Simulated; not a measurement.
**Single-point calculation of HfNbC2 (charge +0.5)**

The run: single-point calculation of HfNbC2 (4 atoms in the cell, total charge +0.5). Method and program: DFT LDA, scalar-relativistic, plane waves, PAW, no spin polarisation.

The structure derives from a Materials Project entry. Figures and captions count atoms from 1; the log counts them from 0 in places.

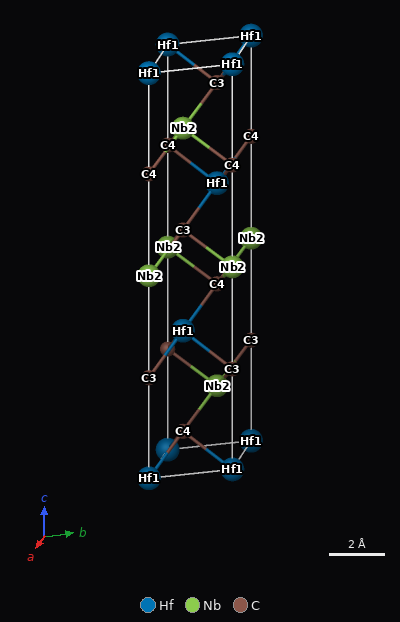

*The structure as given in the input (ball-and-stick view of the cell 3 times as large as that of the calculation, set on its symmetry axes, seen at an oblique angle; atoms are numbered from 1 in the order of the input).*

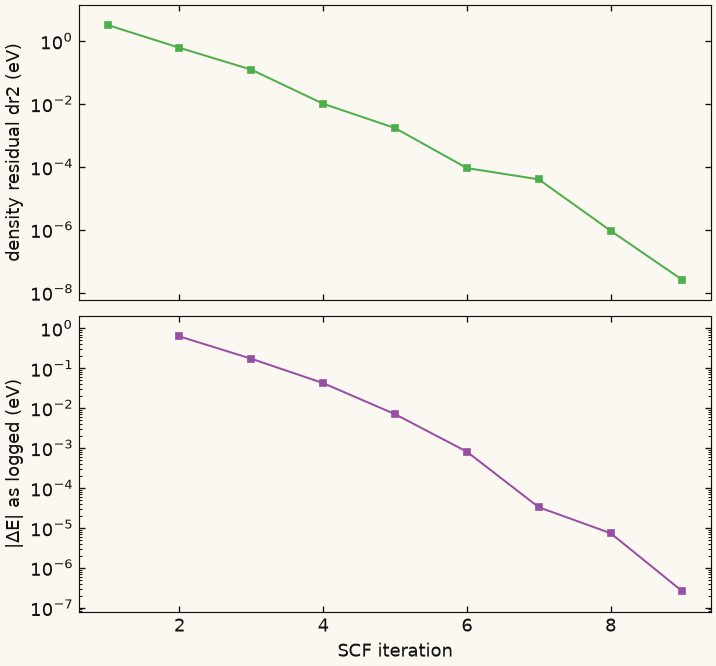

*Convergence of the self-consistent field: density residual dr2 and size of the energy change against the SCF iteration.*

The residual falls at every step.

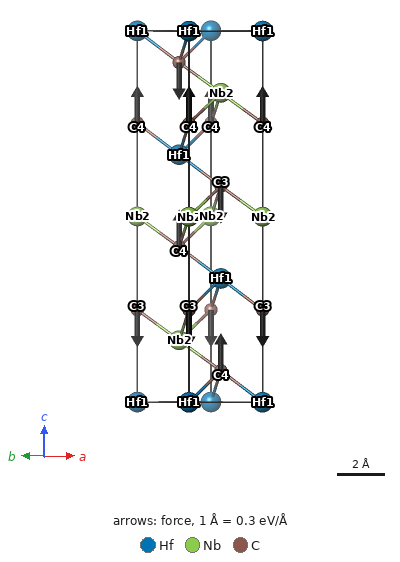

*Forces on the atoms as black arrows (ball-and-stick view of the cell 3 times as large as that of the calculation, set on its symmetry axes, seen at an oblique angle; atoms are numbered from 1 in the order of the input).*

The largest act on C3, C4 (0.48 eV/Å). The geometry is not a stationary point of this energy.

These pictures come from the run below.

**Input file**
```yaml
crystal:
  lattice:
    - [1.6119432556, 0.9306558725, 5.276892851]
    - [-1.6119432556, 0.9306558725, 5.276892851]
    - [0.0, -1.8613117451, 5.276892851]
  atoms:
    - { symbol: Hf, position: [0.0, 0.0, 0.0] }
    - { symbol: Nb, position: [0.5, 0.5, 0.5] }
    - { symbol: C, position: [0.2484053, 0.2484053, 0.2484053] }
    - { symbol: C, position: [0.7515947, 0.7515947, 0.7515947] }
total_charge: 0.5
basis:
  ecutwfc: 420
  fft_grid_basis: typed
kpoints:
  mp_grid: { grid: [12, 12, 12] }
hamiltonian:
  xc: lda
scf:
  occupations: { method: gaussian, width: 0.05 }
output:
  forces: true
  stress: true
  eigenvalues: true
  bader: true
  write_density: true
  volumetric_format: npy
```

Run as:
```bash
dft run input.yaml --threads 1 --pin off --max-ram 2560MiB --backend cpu --events-out ev --progress --plain --runs-dir out
```

**Output**
```
Engine: dft, x86_64-unknown-linux-gnu
Pseudopotentials: kind: paw
Pseudopotential: Hf, paw, valence charge 26, recommended cutoff 420 eV (normal), Hf.paw
Pseudopotential: Nb, paw, valence charge 13, recommended cutoff 420 eV (normal), Nb.paw
Pseudopotential: C, paw, valence charge 4, recommended cutoff 420 eV (normal), C.paw
Functional definition: SPW92
  exchange = slater_x
  correlation = pw_c
Crystal: 4 atoms, lattice volume = 47.497 Å³
Basis set: ecut = 420 eV, 923 PW (Γ)
Bands: 28, of which v1, the nominal top of the filled ones, is band 23 counted from 1 (22 counted from 0)
Symmetry: 12 space group operations
Space group: R-3m (ITA 166), of the structure as read, at distance tolerance 3.6e-5 Å
k-points: 189 of 1728
Non-local potential: Hf, projectors of the file, l = 0: 3, l = 1: 2, l = 2: 2, l = 3: 3
Non-local potential: Nb, projectors of the file, l = 0: 3, l = 1: 2, l = 2: 2, l = 3: 1
Non-local potential: C, projectors of the file, l = 0: 2, l = 1: 2, l = 2: 1
PAW form: soft (Blöchl's): semilocal exchange-correlation on the pseudo side does not see the compensation charge
PAW frozen core: Hf, regenerated for the run's functional, and the local potential with it (the file was generated under x = pbe(κ = 0.804, μ = 0.2195149727645171), c = pbe(β = 0.06672455060314922))
PAW frozen core: Nb, regenerated for the run's functional, and the local potential with it (the file was generated under x = pbe(κ = 0.804, μ = 0.2195149727645171), c = pbe(β = 0.06672455060314922))
PAW frozen core: C, regenerated for the run's functional, and the local potential with it (the file was generated under x = pbe(κ = 0.804, μ = 0.2195149727645171), c = pbe(β = 0.06672455060314922))
PAW one-centre angular grid: Hf, 590 points (default); XC on 64 Gauss nodes
PAW one-centre angular grid: Nb, 590 points (default); XC on 64 Gauss nodes
PAW one-centre angular grid: C, 110 points (default); XC on 64 Gauss nodes
Initial density: superposition of atomic densities (neutral atoms scaled as one to the charged cell's electrons: chi_scale 0, normalization atom), corrected by the library's trained network
Initial wavefunctions: pseudopotential atomic-orbital guess
Functional: x = slater, c = lda
SCF iter   1: F=—  HF=-20419.131619 eV  |F-HF|=—  |Δ(HF+E_count)|=         —  Δρ=5.79e-2  dr2=3.27e0  ethr=1.77e-3  ⟨swp⟩=5.4  Hψ=18875  notcnv=0
preconditioner: auto → Kerker (q_TF=auto, 2.719 Å⁻¹)  [metal: Δε(μ)=0.011 eV  Ē_g=18.082 eV  σ=0.050 eV  W_gap=0.12  n_scr=16 (ndim 8)  ℏωp=35.1 eV  f_vac=0.000  D(μ)=0.88/eV (n_scr^D=2)]
SCF iter   2: F=—  HF=-20418.503648 eV  |F-HF|=—  |Δ(HF+E_count)|=   6.28e-1  Δρ=2.30e-2  dr2=6.16e-1  ethr=1.77e-3  ⟨swp⟩=2.1  Hψ=11982  notcnv=0  defer=104
SCF iter   3: F=—  HF=-20418.330916 eV  |F-HF|=—  |Δ(HF+E_count)|=   1.73e-1  Δρ=1.16e-2  dr2=1.24e-1  ethr=1.32e-3  ⟨swp⟩=2.0  Hψ=8846  notcnv=0  defer=104
SCF iter   4: F=—  HF=-20418.288609 eV  |F-HF|=—  |Δ(HF+E_count)|=   4.23e-2  Δρ=4.40e-3  dr2=1.02e-2  ethr=2.66e-4  ⟨swp⟩=2.3  Hψ=10444  notcnv=0  defer=104
SCF iter   5: F=—  HF=-20418.295667 eV  |F-HF|=—  |Δ(HF+E_count)|=   7.06e-3  Δρ=1.63e-3  dr2=1.72e-3  ethr=2.19e-5  ⟨swp⟩=2.0  Hψ=10424  notcnv=0  defer=103
SCF iter   6: F=—  HF=-20418.294859 eV  |F-HF|=—  |Δ(HF+E_count)|=   8.08e-4  Δρ=4.01e-4  dr2=9.16e-5  ethr=3.71e-6  ⟨swp⟩=2.0  Hψ=8069  notcnv=0  defer=103
SCF iter   7: F=—  HF=-20418.294892 eV  |F-HF|=—  |Δ(HF+E_count)|=   3.28e-5  Δρ=1.84e-4  dr2=4.01e-5  ethr=1.97e-7  ⟨swp⟩=2.0  Hψ=9677  notcnv=0  defer=102
SCF iter   8: F=—  HF=-20418.294885 eV  |F-HF|=—  |Δ(HF+E_count)|=   7.33e-6  Δρ=3.20e-5  dr2=9.31e-7  ethr=8.63e-8  ⟨swp⟩=2.0  Hψ=9600  notcnv=0  defer=102
SCF iter   9: F=-20418.294884 eV  HF=-20418.294884 eV  |F-HF|=1.10e-8  |Δ(HF+E_count)|=   2.55e-7  Δρ=6.90e-6  dr2=2.52e-8  ethr=2.15e-10  ⟨swp⟩=6.4  Hψ=25395  notcnv=0
the search or the solves at the SCF's close seem to have found levels that the self-consistency loop had missed (the run counts 1). By its estimate they hold under 1e-12 electrons; where the run keeps them, the occupations were computed again with them
SCF 1 converged in 9 iterations: F = -20418.294884 eV  dr2 = 2.52e-8
  greatest PAW one-centre occupation: 0.998 electrons in one spin orbital (limit 2), on the Hf atom at site 0 (counted from 0), in its partial waves of l = 3
SCF converged after 9 iterations
Free energy (F): -20418.294884 eV
Harris-Foulkes:  -20418.294884 eV  (|F-HF|=1.10e-8)
Internal energy: -20418.293111 eV  (E = F + TS)
E sigma→0 (E₀):  -20418.293998 eV
Entropy (-TS):   -0.001773 eV (-0.443 meV/atom)
Fermi energy:    18.981457 eV
--- Per-component energies (eV) ---
  E_band       = 45.819525
  E_kinetic    = 982.134304
  E_local      = -6301.066239  (includes V_loc(G=0)·N_el)
  E_nonlocal   = -1057.675569
  E_hartree    = 2860.774180
  E_xc         = -563.030774
  E_vxc        = -592.230844  (∫ρ·V_xc dr)
  E_paw        = -9831.002152  (= ΣΔE_a)
  E_vpaw       = 1293.103570  (= ΣTr[D̂ρ^β])
  E_aug_tail   = 0.000020  (compensation charges beyond the density's cutoff)
  E_ewald      = -6511.435482
  E_core_change = 3.008602  (= ΣΔE_core)
  E_smearing   = -0.001773  (= −TS)
  E_closure    = 0.000000  (closes the sum)
  E_deformation_potential = 13.937978  (in the stress; not in F)
  Σ components = -20418.294884   (vs F -20418.294884, Δ=0.00e0)
--- Forces (eV/Å), atoms counted from 1 ---
  atom   1  Hf     0.00000000    -0.00000000    -0.00000000
  atom   2  Nb     0.00000000     0.00000000     0.00000000
  atom   3  C      0.00000000     0.00000000    -0.48049564
  atom   4  C      0.00000000    -0.00000000     0.48049564
  max |Σ_I F_I| component: 1.67e-16 eV/Å
--- Stress (GPa, compression-positive) ---
       -1.421594       0.000000      -0.000000
        0.000000      -1.421594      -0.000000
        0.000000      -0.000000      -1.029072
  P = ⅓ Tr σ = -1.2908 GPa (-12.908 kbar)
--- Band table (eV; the first three rows and the last of 189) ---
  k-point 0: bands = ["-42.1194", "-36.2371", "-12.4991", "-12.1258", "-12.1258", "-10.9130", "-10.6197", "-10.6197", "6.5077", "7.7491", "7.8294", "7.8417", "7.8417", "7.8730", "7.8730", "7.9088", "10.3267", "12.4098", "15.0980", "15.0980", "18.9467", "18.9467", "19.0483", "19.6419", "19.6547", "19.6547", "20.9204", "20.9204"]
  k-point 1: bands = ["-42.1170", "-36.2335", "-12.4874", "-12.1613", "-12.1337", "-10.9115", "-10.6640", "-10.6294", "6.6656", "7.7530", "7.8314", "7.8433", "7.8440", "7.8704", "7.8724", "7.9043", "10.1693", "12.6102", "15.1870", "15.2105", "18.2061", "18.5006", "18.5499", "19.0385", "19.9735", "20.1793", "21.2728", "22.0500"]
  k-point 2: bands = ["-42.1104", "-36.2236", "-12.4554", "-12.2574", "-12.1552", "-10.9075", "-10.7831", "-10.6559", "7.0994", "7.7639", "7.8369", "7.8500", "7.8545", "7.8656", "7.8704", "7.8929", "9.8300", "13.1092", "15.4243", "15.4251", "16.7072", "17.6808", "17.8664", "19.0239", "20.4353", "20.8908", "21.9873", "22.2457"]
  k-point 188: bands = ["-42.1193", "-36.2375", "-12.4193", "-12.1251", "-12.1251", "-11.0169", "-10.6208", "-10.6208", "7.6334", "7.8239", "7.8280", "7.8391", "7.8391", "7.8718", "7.8718", "7.9088", "8.2106", "15.2668", "15.5785", "15.9803", "15.9803", "16.9075", "16.9075", "19.7224", "19.7224", "20.9197", "21.6857", "21.8621"]
--- Bader charges: 4 sites ---
  site symbol  charge [e]  shift [e]
     0     Hf      1.9714     0.0002
     1     Nb      1.8681     0.0015
     2      C     -1.6698     0.0007
     3      C     -1.6698     0.0007
  estimated error of the sums over rays = 8.4e-4 e
```

**Results in brief**

- outcome: converged
- space group (tolerance 0.01 Å): R-3m (166)
- electrons treated: 46.500
- free energy: −20418.2949 eV
- Fermi energy: 18.981 eV
- gap on the k-point mesh: none (metallic)
- pressure: −1.29 GPa
- largest force (length of the vector): 0.480 eV/Å
- hardware: 1 thread of Intel Xeon (Sapphire Rapids), 16 GiB of memory available, shared host
- wall time: 32 s
- peak memory: 0.55 GiB

**Notes**

Spin–orbit coupling is left out, which matters for Hf.
